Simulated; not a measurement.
# 64-atom supercell of chalcopyrite CdSiP2, part 3 of 3

PAW.

## (4) r²SCAN single point

in.yaml reads:

```yaml
crystal:
  lattice:
    - [11.405194, -0.000063, -0.000028]
    - [-0.000063, 11.405194, -0.000028]
    - [-0.000025, -0.000025, 10.328296]
  atoms:
    - { symbol: Cd, position: [0.999999, 0.000000, 0.999999] }
    - { symbol: Cd, position: [0.999999, 0.500000, 0.999999] }
    - { symbol: Cd, position: [0.499999, 0.000000, 0.999999] }
    - { symbol: Cd, position: [0.499999, 0.500000, 0.999999] }
    - { symbol: Cd, position: [0.000000, 0.249999, 0.249999] }
    - { symbol: Cd, position: [0.000000, 0.749999, 0.249999] }
    - { symbol: Cd, position: [0.500000, 0.249999, 0.249999] }
    - { symbol: Cd, position: [0.500000, 0.749999, 0.249999] }
    - { symbol: Cd, position: [0.250000, 0.999999, 0.749999] }
    - { symbol: Cd, position: [0.250000, 0.499999, 0.749999] }
    - { symbol: Cd, position: [0.750000, 0.999999, 0.749999] }
    - { symbol: Cd, position: [0.750000, 0.499999, 0.749999] }
    - { symbol: Cd, position: [0.249999, 0.250000, 0.499999] }
    - { symbol: Cd, position: [0.249999, 0.750000, 0.499999] }
    - { symbol: Cd, position: [0.749999, 0.250000, 0.499999] }
    - { symbol: Cd, position: [0.749999, 0.750000, 0.499999] }
    - { symbol: Si, position: [0.000000, 0.000000, 0.500000] }
    - { symbol: Si, position: [0.000000, 0.500000, 0.500000] }
    - { symbol: Si, position: [0.500000, 0.000000, 0.500000] }
    - { symbol: Si, position: [0.500000, 0.500000, 0.500000] }
    - { symbol: Si, position: [0.250000, 0.000000, 0.250000] }
    - { symbol: Si, position: [0.250000, 0.500000, 0.250000] }
    - { symbol: Si, position: [0.750000, 0.000000, 0.250000] }
    - { symbol: Si, position: [0.750000, 0.500000, 0.250000] }
    - { symbol: Si, position: [0.250000, 0.250000, 0.000000] }
    - { symbol: Si, position: [0.250000, 0.750000, 0.000000] }
    - { symbol: Si, position: [0.750000, 0.250000, 0.000000] }
    - { symbol: Si, position: [0.750000, 0.750000, 0.000000] }
    - { symbol: Si, position: [0.000000, 0.250000, 0.750000] }
    - { symbol: Si, position: [0.000000, 0.750000, 0.750000] }
    - { symbol: Si, position: [0.500000, 0.250000, 0.750000] }
    - { symbol: Si, position: [0.500000, 0.750000, 0.750000] }
    - { symbol: P, position: [0.148142, 0.125000, 0.125000] }
    - { symbol: P, position: [0.148142, 0.625000, 0.125000] }
    - { symbol: P, position: [0.648142, 0.125000, 0.125000] }
    - { symbol: P, position: [0.648142, 0.625000, 0.125000] }
    - { symbol: P, position: [0.101858, 0.125000, 0.625001] }
    - { symbol: P, position: [0.101858, 0.625000, 0.625001] }
    - { symbol: P, position: [0.601858, 0.125000, 0.625001] }
    - { symbol: P, position: [0.601858, 0.625000, 0.625001] }
    - { symbol: P, position: [0.351858, 0.375000, 0.125001] }
    - { symbol: P, position: [0.351858, 0.875000, 0.125001] }
    - { symbol: P, position: [0.851858, 0.375000, 0.125001] }
    - { symbol: P, position: [0.851858, 0.875000, 0.125001] }
    - { symbol: P, position: [0.375000, 0.101858, 0.375001] }
    - { symbol: P, position: [0.375000, 0.601858, 0.375001] }
    - { symbol: P, position: [0.875000, 0.101858, 0.375001] }
    - { symbol: P, position: [0.875000, 0.601858, 0.375001] }
    - { symbol: P, position: [0.125000, 0.398142, 0.375000] }
    - { symbol: P, position: [0.125000, 0.898142, 0.375000] }
    - { symbol: P, position: [0.625000, 0.398142, 0.375000] }
    - { symbol: P, position: [0.625000, 0.898142, 0.375000] }
    - { symbol: P, position: [0.125000, 0.351858, 0.875001] }
    - { symbol: P, position: [0.125000, 0.851858, 0.875001] }
    - { symbol: P, position: [0.625000, 0.351858, 0.875001] }
    - { symbol: P, position: [0.625000, 0.851858, 0.875001] }
    - { symbol: P, position: [0.398142, 0.375000, 0.625000] }
    - { symbol: P, position: [0.398142, 0.875000, 0.625000] }
    - { symbol: P, position: [0.898142, 0.375000, 0.625000] }
    - { symbol: P, position: [0.898142, 0.875000, 0.625000] }
    - { symbol: P, position: [0.375000, 0.148142, 0.875000] }
    - { symbol: P, position: [0.375000, 0.648142, 0.875000] }
    - { symbol: P, position: [0.875000, 0.148142, 0.875000] }
    - { symbol: P, position: [0.875000, 0.648142, 0.875000] }
kpoints:
  mp_grid: { grid: [1, 1, 1] }
hamiltonian:
  xc: r2scan
scf:
  occupations: { method: fermi_dirac, width: 0.01 }
output:
  forces: true
  eigenvalues: true
  populations: true
  eigenstates: { kpoints: [[0, 0, 0]], e_range: [-6.0, 6.0], localisation: true }
```

The program printed:

```text
Pseudopotentials: kind: paw
Functional definition: r2SCAN
  parameter k0 = 0.174
  parameter k1 = 0.065
  parameter a1 = 4.9479
  exchange = r2scan_x(k0 = k0, k1 = k1, a1 = a1)
  correlation = r2scan_c
Crystal: 64 atoms, lattice volume = 1343.489 Å³
Basis set: ecut = 500 eV, 34069 PW (Γ), exchange–correlation on 360×360×320 points (64 copies of the dense FFT grid, shifted against one another)
Bands: 336, of which v1, the nominal top of the filled ones, is band 272 counted from 1 (271 counted from 0)
Symmetry: 16 space group operations
k-points: 1
Non-local potential: Cd, projectors of the file, l = 0: 3, l = 1: 2, l = 2: 2, l = 3: 1
Non-local potential: Si, projectors of the file, l = 0: 2, l = 1: 2, l = 2: 2
Non-local potential: P, projectors of the file, l = 0: 2, l = 1: 2, l = 2: 2
PAW form: soft (Blöchl's): semilocal exchange-correlation on the pseudo side does not see the compensation charge
PAW frozen core: Cd, regenerated for the run's functional (the file was generated under x = pbe(κ = 0.804, μ = 0.2195149727645171), c = pbe(β = 0.06672455060314922))
PAW frozen core: Si, regenerated for the run's functional (the file was generated under x = pbe(κ = 0.804, μ = 0.2195149727645171), c = pbe(β = 0.06672455060314922))
PAW frozen core: P, regenerated for the run's functional (the file was generated under x = pbe(κ = 0.804, μ = 0.2195149727645171), c = pbe(β = 0.06672455060314922))
PAW one-centre angular grid: Cd, 590 points (default); XC on 160 Gauss nodes
PAW one-centre angular grid: Si, 302 points (default); XC on 160 Gauss nodes
PAW one-centre angular grid: P, 302 points (default); XC on 160 Gauss nodes
Initial density: superposition of atomic densities (neutral atoms: chi_scale 0, normalization atom), corrected by the library's trained network
Initial wavefunctions: pseudopotential atomic-orbital guess
Functional: x = r2scan, c = r2scan; τ floored in thin density (d = 2e-4 eV/Å³)
SCF iter   1: F=—  HF=-166824.185382 eV  |F-HF|=—  |Δ(HF+E_count)|=         —  Δρ=5.35e-3  dr2=3.09e-1  dr2_τ=5.39e-1  ethr=1.77e-3  ⟨swp⟩=9.0  Hψ=1691  notcnv=0  defer=34
preconditioner: auto → Resta (q_TF=auto, 2.347 Å⁻¹)  ε∞=5.0  [insulator: Δε(μ)=1.473 eV  Ē_g=10.330 eV  σ=0.010 eV  W_gap=1.00  n_scr=290 (ndim 8)  ℏωp=20.7 eV  f_vac=0.000  D(μ)=0.00/eV (n_scr^D=0)  ε∞_Penn≈5.0]
SCF iter   2: F=—  HF=-166824.690899 eV  |F-HF|=—  |Δ(HF+E_count)|=   5.06e-1  Δρ=3.28e-3  dr2=1.01e-1  dr2_τ=6.14e-3  ethr=5.69e-5  ⟨swp⟩=3.0  Hψ=610  notcnv=0  defer=56
SCF iter   3: F=—  HF=-166824.702956 eV  |F-HF|=—  |Δ(HF+E_count)|=   1.21e-2  Δρ=5.71e-4  dr2=3.40e-3  dr2_τ=2.42e-4  ethr=1.85e-5  ⟨swp⟩=3.0  Hψ=504  notcnv=0  defer=56
SCF iter   4: F=—  HF=-166824.709350 eV  |F-HF|=—  |Δ(HF+E_count)|=   6.39e-3  Δρ=1.55e-4  dr2=3.78e-4  dr2_τ=2.23e-5  ethr=6.25e-7  ⟨swp⟩=2.0  Hψ=556  notcnv=0  defer=56
SCF iter   5: F=—  HF=-166824.696889 eV  |F-HF|=—  |Δ(HF+E_count)|=   1.25e-2  Δρ=5.41e-5  dr2=4.77e-5  dr2_τ=1.13e-6  ethr=6.96e-8  ⟨swp⟩=2.0  Hψ=488  notcnv=0  defer=56
SCF iter   6: F=—  HF=-166824.704729 eV  |F-HF|=—  |Δ(HF+E_count)|=   7.84e-3  Δρ=9.18e-6  dr2=1.62e-6  dr2_τ=4.80e-8  ethr=8.77e-9  ⟨swp⟩=2.0  Hψ=455  notcnv=0  defer=56
SCF iter   7: F=-166824.704729 eV  HF=-166824.704729 eV  |F-HF|=2.72e-8  |Δ(HF+E_count)|=   6.35e-7  Δρ=2.08e-6  dr2=7.07e-8  dr2_τ=2.49e-9  ethr=1.84e-11  ⟨swp⟩=16.0  Hψ=2089  notcnv=0
SCF 1 converged in 7 iterations: F = -166824.704729 eV  dr2 = 7.07e-8
NSCF: frozen V_eff on 1 k-points
SCF converged after 7 iterations
Free energy (F): -166824.704729 eV
Harris-Foulkes:  -166824.704729 eV  (|F-HF|=2.72e-8)
Internal energy: -166824.704729 eV  (E = F + TS)
E sigma→0 (E₀):  -166824.704729 eV
Fermi energy:    8.341648 eV
--- Per-component energies (eV) ---
  E_band       = -8175.010999
  E_kinetic    = 11016.686936
  E_local      = -71102.357625  (includes V_loc(G=0)·N_el)
  E_nonlocal   = 1992.192997
  E_hartree    = 32800.572257
  E_xc         = -5412.619158
  E_vxc        = -6853.310247  (∫ρ·V_xc dr)
  E_paw        = -92414.468052  (= ΣΔE_a)
  E_vpaw       = -9234.890751  (= ΣTr[D̂ρ^β])
  E_aug_tail   = 0.000175  (compensation charges beyond the density's cutoff)
  E_vtau       = 405.504762  (kinetic-family band-sum trace: ∫τ·v_τ [+ j·A + Jᵃ·Aᵃ] dr)
  E_ewald      = -43691.546051
  E_core_change = -13.166208  (= ΣΔE_core)
  E_smearing   = -0.000000  (= −TS)
  E_closure    = -0.000000  (closes the sum)
  Σ components = -166824.704729   (vs F -166824.704729, Δ=0.00e0)
--- Forces (eV/Å), atoms counted from 1 ---
  atom   1  Cd     0.00000779    -0.00002555     0.00001611
  atom   2  Cd     0.00000779    -0.00002555     0.00001611
  atom   3  Cd     0.00000779    -0.00002555     0.00001611
  atom   4  Cd     0.00000779    -0.00002555     0.00001611
  atom   5  Cd    -0.00002555     0.00000779     0.00001611
  atom   6  Cd    -0.00002555     0.00000779     0.00001611
  atom   7  Cd    -0.00002555     0.00000779     0.00001611
  atom   8  Cd    -0.00002555     0.00000779     0.00001611
  atom   9  Cd    -0.00002555     0.00000779     0.00001611
  atom  10  Cd    -0.00002555     0.00000779     0.00001611
  atom  11  Cd    -0.00002555     0.00000779     0.00001611
  atom  12  Cd    -0.00002555     0.00000779     0.00001611
  atom  13  Cd     0.00000779    -0.00002555     0.00001611
  atom  14  Cd     0.00000779    -0.00002555     0.00001611
  atom  15  Cd     0.00000779    -0.00002555     0.00001611
  atom  16  Cd     0.00000779    -0.00002555     0.00001611
  atom  17  Si     0.00000420    -0.00006309    -0.00005908
  atom  18  Si     0.00000420    -0.00006309    -0.00005908
  atom  19  Si     0.00000420    -0.00006309    -0.00005908
  atom  20  Si     0.00000420    -0.00006309    -0.00005908
  atom  21  Si    -0.00006309     0.00000420    -0.00005908
  atom  22  Si    -0.00006309     0.00000420    -0.00005908
  atom  23  Si    -0.00006309     0.00000420    -0.00005908
  atom  24  Si    -0.00006309     0.00000420    -0.00005908
  atom  25  Si     0.00000420    -0.00006309    -0.00005908
  atom  26  Si     0.00000420    -0.00006309    -0.00005908
  atom  27  Si     0.00000420    -0.00006309    -0.00005908
  atom  28  Si     0.00000420    -0.00006309    -0.00005908
  atom  29  Si    -0.00006309     0.00000420    -0.00005908
  atom  30  Si    -0.00006309     0.00000420    -0.00005908
  atom  31  Si    -0.00006309     0.00000420    -0.00005908
  atom  32  Si    -0.00006309     0.00000420    -0.00005908
  atom  33  P      0.12990747    -0.00006674     0.00003724
  atom  34  P      0.12990747    -0.00006674     0.00003724
  atom  35  P      0.12990747    -0.00006674     0.00003724
  atom  36  P      0.12990747    -0.00006674     0.00003724
  atom  37  P     -0.12980763     0.00004346     0.00000636
  atom  38  P     -0.12980763     0.00004346     0.00000636
  atom  39  P     -0.12980763     0.00004346     0.00000636
  atom  40  P     -0.12980763     0.00004346     0.00000636
  atom  41  P     -0.12980763     0.00004346     0.00000636
  atom  42  P     -0.12980763     0.00004346     0.00000636
  atom  43  P     -0.12980763     0.00004346     0.00000636
  atom  44  P     -0.12980763     0.00004346     0.00000636
  atom  45  P      0.00004346    -0.12980763     0.00000636
  atom  46  P      0.00004346    -0.12980763     0.00000636
  atom  47  P      0.00004346    -0.12980763     0.00000636
  atom  48  P      0.00004346    -0.12980763     0.00000636
  atom  49  P     -0.00006674     0.12990747     0.00003724
  atom  50  P     -0.00006674     0.12990747     0.00003724
  atom  51  P     -0.00006674     0.12990747     0.00003724
  atom  52  P     -0.00006674     0.12990747     0.00003724
  atom  53  P      0.00004346    -0.12980763     0.00000636
  atom  54  P      0.00004346    -0.12980763     0.00000636
  atom  55  P      0.00004346    -0.12980763     0.00000636
  atom  56  P      0.00004346    -0.12980763     0.00000636
  atom  57  P      0.12990747    -0.00006674     0.00003724
  atom  58  P      0.12990747    -0.00006674     0.00003724
  atom  59  P      0.12990747    -0.00006674     0.00003724
  atom  60  P      0.12990747    -0.00006674     0.00003724
  atom  61  P     -0.00006674     0.12990747     0.00003724
  atom  62  P     -0.00006674     0.12990747     0.00003724
  atom  63  P     -0.00006674     0.12990747     0.00003724
  atom  64  P     -0.00006674     0.12990747     0.00003724
  max |Σ_I F_I| component: 1.01e-5 eV/Å
--- Band table (eV) ---
  k-point 0: bands = ["-97.3184", "-97.3184", "-97.3184", "-97.3184", "-97.3184", "-97.3184", "-97.3184", "-97.3184", "-97.3184", "-97.3184", "-97.3184", "-97.3184", "-97.3184", "-97.3184", "-97.3184", "-97.3184", "-57.4984", "-57.4982", "-57.4982", "-57.4982", "-57.4982", "-57.4979", "-57.4979", "-57.4979", "-57.4979", "-57.4979", "-57.4979", "-57.4977", "-57.4977", "-57.4977", "-57.4977", "-57.4975", "-57.4487", "-57.4487", "-57.4487", "-57.4487", "-57.4487", "-57.4487", "-57.4486", "-57.4486", "-57.4484", "-57.4484", "-57.4484", "-57.4484", "-57.4484", "-57.4484", "-57.4484", "-57.4484", "-57.4484", "-57.4484", "-57.4484", "-57.4484", "-57.4484", "-57.4484", "-57.4484", "-57.4484", "-57.4482", "-57.4482", "-57.4482", "-57.4482", "-57.4482", "-57.4482", "-57.4481", "-57.4481", "-5.7502", "-5.1558", "-5.1558", "-5.1558", "-5.1558", "-4.7947", "-4.7947", "-4.6352", "-4.6352", "-4.6352", "-4.6352", "-4.1142", "-4.1142", "-4.1142", "-4.1142", "-3.3731", "-3.3731", "-3.3731", "-3.3731", "-3.2561", "-3.2561", "-3.2561", "-3.2561", "-3.1016", "-3.1016", "-3.1012", "-3.1012", "-3.1012", "-3.1012", "-3.0892", "-3.0892", "-3.0661", "-1.5319", "-1.1422", "-1.1422", "-1.1422", "-1.1422", "-1.1397", "-1.1397", "-1.1397", "-1.1397", "-1.0927", "-1.0927", "-0.9696", "-0.9686", "-0.9686", "-0.9686", "-0.9686", "-0.9551", "-0.9551", "-0.9551", "-0.9551", "-0.9320", "-0.9320", "-0.9320", "-0.9320", "-0.9024", "-0.9024", "-0.8559", "-0.8559", "-0.8559", "-0.8559", "-0.8295", "-0.8295", "-0.8295", "-0.8295", "-0.8276", "-0.8231", "-0.8231", "-0.8231", "-0.8231", "-0.8100", "-0.8100", "-0.7876", "-0.7876", "-0.7848", "-0.7848", "-0.7848", "-0.7848", "-0.7611", "-0.7611", "-0.7611", "-0.7611", "-0.7051", "-0.6906", "-0.6906", "-0.6825", "-0.6816", "-0.6816", "-0.6816", "-0.6816", "-0.6669", "-0.6507", "-0.6507", "-0.6424", "-0.6424", "-0.6424", "-0.6424", "-0.6372", "-0.6372", "-0.6372", "-0.6372", "-0.6114", "-0.6114", "-0.6114", "-0.6114", "-0.4088", "-0.4088", "-0.3768", "-0.3520", "-0.3520", "-0.3520", "-0.3520", "0.3357", "0.3357", "0.3357", "0.3357", "0.6702", "0.6702", "0.6702", "0.6702", "0.8318", "0.8318", "1.6637", "1.9521", "1.9521", "1.9521", "1.9521", "2.7915", "2.7915", "2.7915", "2.7915", "2.9900", "2.9901", "3.1658", "3.1658", "3.1658", "3.1658", "3.3532", "3.3532", "3.3532", "3.3532", "3.4583", "3.7138", "3.7138", "3.7711", "3.8624", "3.8624", "3.9806", "3.9806", "3.9806", "3.9806", "4.0226", "4.0226", "4.0226", "4.0226", "4.1418", "4.1418", "4.1418", "4.1418", "4.3765", "4.3765", "4.3765", "4.3765", "4.4422", "4.4833", "4.4833", "4.4833", "4.4833", "5.4911", "5.4912", "5.5440", "5.5440", "5.5440", "5.5440", "5.5562", "5.5562", "5.6692", "5.6692", "5.6692", "5.6693", "5.7091", "5.7091", "5.9182", "5.9182", "5.9182", "5.9182", "6.5986", "6.5986", "6.5987", "6.5987", "6.7691", "6.7691", "6.8056", "6.8056", "6.8056", "6.8056", "7.1060", "7.1060", "7.1060", "7.1061", "7.2693", "7.2694", "7.2902", "7.2902", "7.2902", "7.2902", "7.6045", "9.0788", "9.6991", "9.8122", "9.8122", "9.8248", "9.8249", "9.8250", "9.8250", "9.8406", "9.8406", "9.9485", "9.9485", "9.9485", "9.9485", "10.1271", "10.8067", "10.8067", "10.8067", "10.8068", "10.8874", "10.8874", "10.8874", "10.8874", "10.9286", "10.9286", "11.1268", "11.1268", "11.1268", "11.1268", "11.2682", "11.2684", "11.4010", "11.4010", "11.4010", "11.4010", "11.5370", "11.6262", "11.6262", "11.6262", "11.6262", "11.8189", "11.8189", "11.9549", "11.9549", "11.9549", "11.9549", "12.2611", "12.2611", "12.2611", "12.2611", "12.5424", "12.7960", "12.7960", "12.7960", "12.7960", "12.9121", "12.9121", "12.9121", "12.9121", "13.0551", "13.0551", "13.1513", "13.1513", "13.1513"]
--- Löwdin populations: 64 sites ---
  site symbol       q [e]
     0     Cd     18.7301
     1     Cd     18.7301
     2     Cd     18.7301
     3     Cd     18.7301
     4     Cd     18.7301
     5     Cd     18.7301
     6     Cd     18.7301
     7     Cd     18.7301
     8     Cd     18.7301
     9     Cd     18.7301
    10     Cd     18.7301
    11     Cd     18.7301
    12     Cd     18.7301
    13     Cd     18.7301
    14     Cd     18.7301
    15     Cd     18.7301
    16     Si      3.5632
    17     Si      3.5632
    18     Si      3.5632
    19     Si      3.5632
    20     Si      3.5632
    21     Si      3.5632
    22     Si      3.5632
    23     Si      3.5632
    24     Si      3.5632
    25     Si      3.5632
    26     Si      3.5632
    27     Si      3.5632
    28     Si      3.5632
    29     Si      3.5632
    30     Si      3.5632
    31     Si      3.5632
    32      P      5.6685
    33      P      5.6685
    34      P      5.6685
    35      P      5.6685
    36      P      5.6685
    37      P      5.6685
    38      P      5.6685
    39      P      5.6685
    40      P      5.6685
    41      P      5.6685
    42      P      5.6685
    43      P      5.6685
    44      P      5.6685
    45      P      5.6685
    46      P      5.6685
    47      P      5.6685
    48      P      5.6685
    49      P      5.6685
    50      P      5.6685
    51      P      5.6685
    52      P      5.6685
    53      P      5.6685
    54      P      5.6685
    55      P      5.6685
    56      P      5.6685
    57      P      5.6685
    58      P      5.6685
    59      P      5.6685
    60      P      5.6685
    61      P      5.6685
    62      P      5.6685
    63      P      5.6685
  spilling = 0.010874 (of n_electrons = 544.000000)
```

It took 6.8 s on 1 × data-centre GPU with 8 threads, shared host; peak host memory 3.9 GiB.

Spacing of the frontier levels at the Γ point alone: 1.47 eV (7.604 to 9.079 eV).

The states next to the gap (eigenstates.tsv), from the top filled level:

```csv
level (eV),spin,filling,atoms sharing it,main element,its share,largest atom
-0.34,both,2.00,53.0,P,0.73,–
-0.34,both,2.00,53.0,P,0.73,–
-0.31,both,2.00,36.4,P,0.74,–
-0.31,both,2.00,37.2,P,0.74,–
-0.31,both,2.00,41.5,P,0.74,–
-0.31,both,2.00,41.9,P,0.74,–
0.00,both,2.00,49.8,P,0.77,–
1.47,both,0.00,60.4,P,0.38,–
```

The largest force by r²SCAN is 0.13 eV/Å, on P49: the geometry is not this level's minimum.

## (5) Results

What follows sums up all 3 parts. Changes of volume or cell count from the first structure of part 1.

| level | time | k points | top filled to lowest empty (eV) | energy (eV/atom) | pressure (GPa) |
| --- | --- | --- | --- | --- | --- |
| PBEsol, relaxation | 8.3 s (GPU) | (½, ½, ½) | 2.45 | -2571.5771 | 0.00 |
| HSE06 | 35 s (GPU) | Γ | 1.90 | -2601.8962 | - |
| r²SCAN | 6.8 s (GPU) | Γ | 1.47 | -2606.6360 | - |

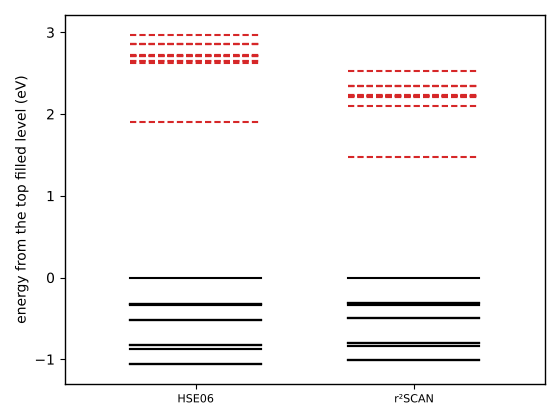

Levels near the gap by HSE06, r²SCAN: filled black, empty red and dashed.

```
     quantity                                                                         value
   relaxation                                              5 recorded steps, 0.12 eV gained
largest shift                                                 0.02 Å (P33 and others alike)
 relaxed cell  a = 11.405 Å, b = 11.405 Å, c = 10.328 Å, α = 90.00°, β = 90.00°, γ = 90.00°
```

Relaxation gains 0.12 eV, with shifts up to 0.02 Å (P33 and others alike), while the volume changes by +0.4 %. At the same k points, r²SCAN gives a spacing 0.43 eV smaller than the 1.90 eV of HSE06. Rows on different k points differ by sampling as well as by level. Measured gap of Cd16Si16P32: 2.15 eV (quoted in “Uncovering a Vital Band Gap Mechanism of Pnictides”, 2022, pmc:9109059). HSE06 gives 1.90 eV (-11.5 %). Other levels miss it by -31 % (r²SCAN). The calculated gaps hold no lattice vibrations or excitons. The price of HSE06 is about 5.1 times the time of r²SCAN here. With one k point the spacing samples only the states that fold onto it, so it can exceed the gap over the zone.
